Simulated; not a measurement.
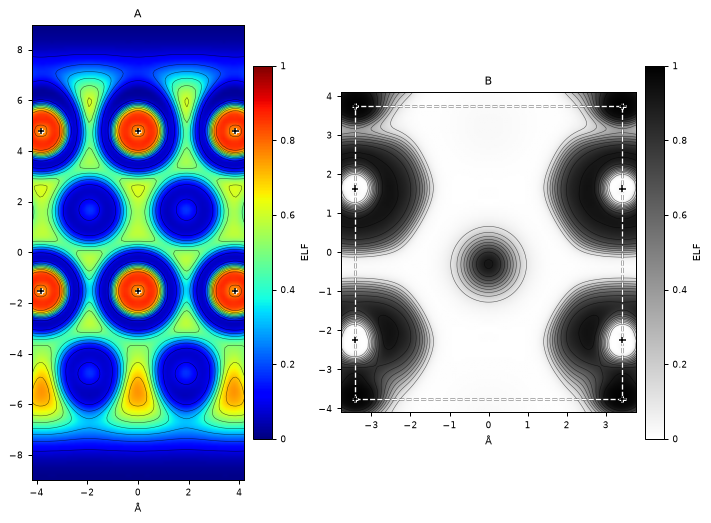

The electron localisation function of 2 systems, each on a plane through atoms (crosses mark nuclei in the plane).

Level of theory: DFT PBEsol, scalar-relativistic, plane waves, PAW.

System 1: HBr, the (011) plane of the conventional cell. Space group Cmc2₁; changed on purpose from its base cell (volume × 1.06, shape and atoms relaxed).

System 2: Ca (slab), the (100) plane of the calculation cell, a cut from vacuum to vacuum. 

> Match each panel to its system.

Panel A is system 2, Ca: the plane holds Ca. Ca–Ca (3.84 Å): the ELF is about 0.35 at the midpoint; no shared electron pair shows on this line. Panel B is system 1, HBr: the plane holds H and Br. Br–H (1.50 Å): the ELF climbs to about 1 towards the hydrogen, as it does in any bond to H; a covalent bond by its length.

Wall-clock times with 4 atoms in the input: PBEsol single point, 19 s on 2 threads; PBEsol fixed-volume relaxation, 37 s on one thread. They ran on Arm Neoverse V1. Each time covers all that its run computed. The hosts were shared with other jobs. The program was a development build.
